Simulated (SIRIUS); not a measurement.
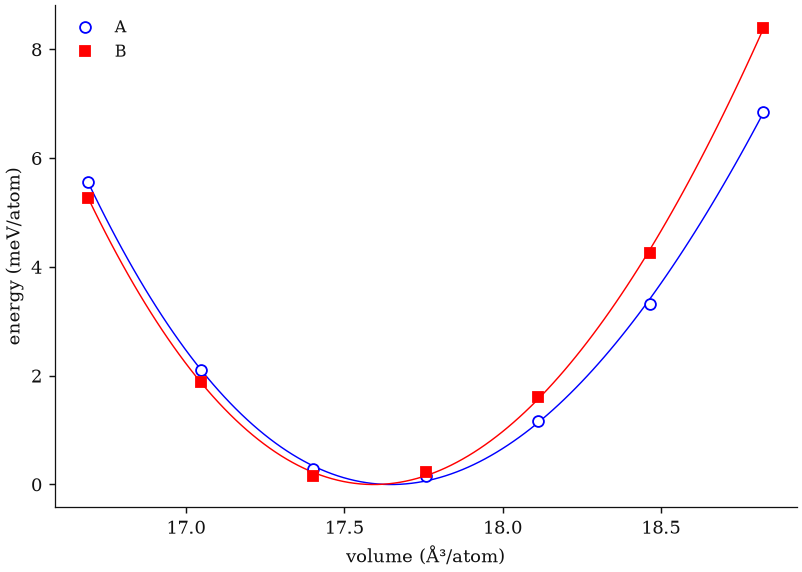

The figure compares two calculations of the energy against volume, each curve from its own zero. The first is for LiHg, space group Pm-3m (No. 221).

The cell holds 2 atoms.

Method: all-electron LAPW DFT, no spin polarisation; energies at scaled volumes of the given cell, shape and fractions fixed, counted from the fit's minimum, third-order Birch-Murnaghan fit (SIRIUS 7.12.0). Level: AM05.

k mesh 8×8×8; occupations Fermi–Dirac; smearing width 0.05 eV; potentials all electron FP LAPW; program settings basis apw+lo standard, gk cutoff 3.4 1/bohr, pw cutoff 20 1/bohr.

In the second, the level changes from AM05 to WC.

Which of A and B is the second calculation, and what did the change do?

B. The equilibrium volume hardly changes (17.65 and 17.59 Å³/atom) and the bulk modulus rises from 31.2 to 34.1 GPa (+9.3 %).

For both, limits of the calculation: spin-orbit coupling left out, heavy elements.

V0 and the bulk modulus come from third-order Birch–Murnaghan fits.

Wall time of the runs with 2 atoms in the input: AM05 equation of state, 7.1 min; WC equation of state, 7.4 min. They ran on one thread of Arm Neoverse V1. Each time covers all that its run computed. The hosts were shared with other jobs.
